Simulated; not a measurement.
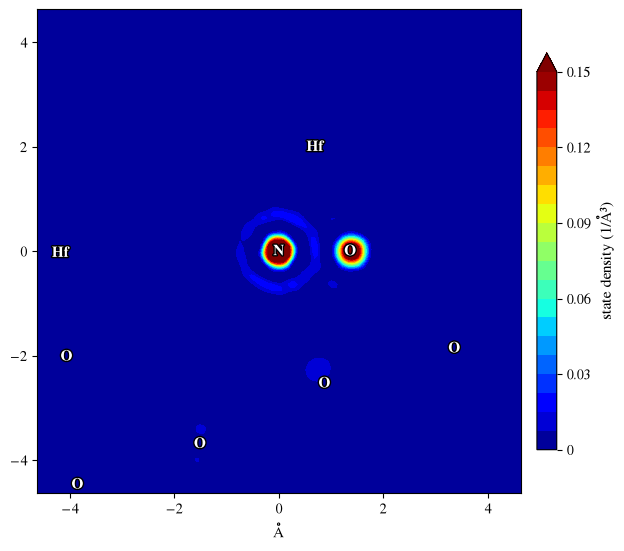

*Interstitial N in HfO2 (48-site supercell, relaxed). Density of the Kohn–Sham states between +0.60 and +0.72 eV from the Fermi level (set midway between the highest filled and lowest empty level), scaled to one electron: a map on a plane through the defect site (centre) and two of its neighbours; periodic copies of the defect may show near the edges.*

Host space group P2_12_12; k mesh 2×2×2, Gaussian smearing of 0.05 eV; spin-polarised. The whole host distorts in the relaxation (its database cell isn't a minimum at this level), so more than the defect changes. The N atom has relaxed 0.9 Å away from where it was put; distances are from its end position. The host cell comes from a database of computed structures, not from a measurement. Periodic copies of the defect are only 8.7 Å apart, so its states may overlap. The defect started at one place with small seeded moments; other sites and spin states weren't tried.

These are results of DFT PBE, scalar-relativistic, plane waves, PAW, not measurements.

Core electrons are frozen (PAW), so the fields are smoothed inside the atomic spheres.

> Is this a localised defect state, and where does it sit?

The state is localised: about 90 % of it stands above the even share that like atoms far from the site hold, and about 70 % lies on the two atoms within 1.6 Å of the site, out of 49. The largest shares are on the N atom at the site (50 %) and one O atom 1.4 Å from the site (15 %).
- Shares are sums over atomic cells sized by the Bader volumes.
- Projected on a minimal set of atomic orbitals, a measure other than the cells, its character is N 2p (55 %), O 2p (30 %) and Hf 5d (10 %).
- The window holds 1 spin-orbital, empty, all of one spin.
- The perfect supercell's gap on this k mesh is 3.9 eV (semilocal functionals narrow gaps, and a coarse mesh can miss the band edges).

Time and hardware: 4 timed runs behind this (inputs of 48 to 49 atoms) needed 41 s to 47 min of wall time each, on 4 threads of Arm Neoverse N1. Launch command: `dft run input.yaml --threads 4 --pin off --max-ram 10240MiB --backend cpu --events-out ev --progress --plain --runs-dir out`. The machines were shared, so the times are rough. The program was a development build.
